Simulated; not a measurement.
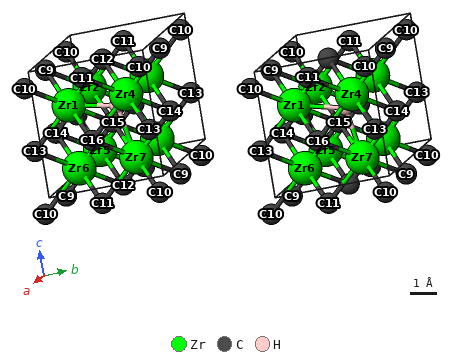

Two geometries of a defect cell of composition Zr$_{8}$HC$_{8}$, drawn at one scale. One is the start of a relaxation, the other its converged end. A ball-and-stick model of the cell of the calculation, reduced to other axes (origin shifted), seen slightly off an axis. Lengths and directions refer to the drawn axes.

These are results of DFT PBE, scalar-relativistic, plane waves, PAW, not measurements. (plane-wave cutoff 420 eV; k-point mesh 4 × 4 × 4; occupations gaussian; smearing width 0.1 eV; no spin polarisation; atoms relaxed in a fixed cell; force threshold 0.02 eV/Å; at most 60 steps)

Question: Which geometry has the lower energy?

Answer: The right one is the relaxed one. Case: H interstitial, charge +0, atoms relaxed. Over 3 accepted moves (4 points after the start) the energy falls by 97.2 meV per cell of the calculation. Largest force component: 0.76 eV/Å at the start, 0.0025 eV/Å at the end. The line search rejected the trial step at point 1 of the run, counted from 0. The atom that moves furthest is the H atom (0.16 Å along [1 3 −3]). By element the largest moves are H 0.16 Å, C 0.04 Å, Zr 0.03 Å. The lattice vectors keep their values. Near-neighbour distances that change, for instance: H–Zr 1.913 → 2.056 Å, H–Zr 2.166 → 2.057 Å, H–Zr 1.999 → 2.056 Å, H–Zr 2.095 → 2.057 Å. Among the angles between lasting bonds that change: Zr–H–Zr 116.6° → 109.5°, Zr–H–Zr 102.8° → 109.4°, Zr–H–Zr 106.1° → 109.5°. Cost: 86 s on 4 threads of Arm Neoverse V1 (shared host), peak memory 0.99 GiB.

Limits of the set-up: the periodic images lie only 6.7 Å apart, so the values are limited by the cell's size.
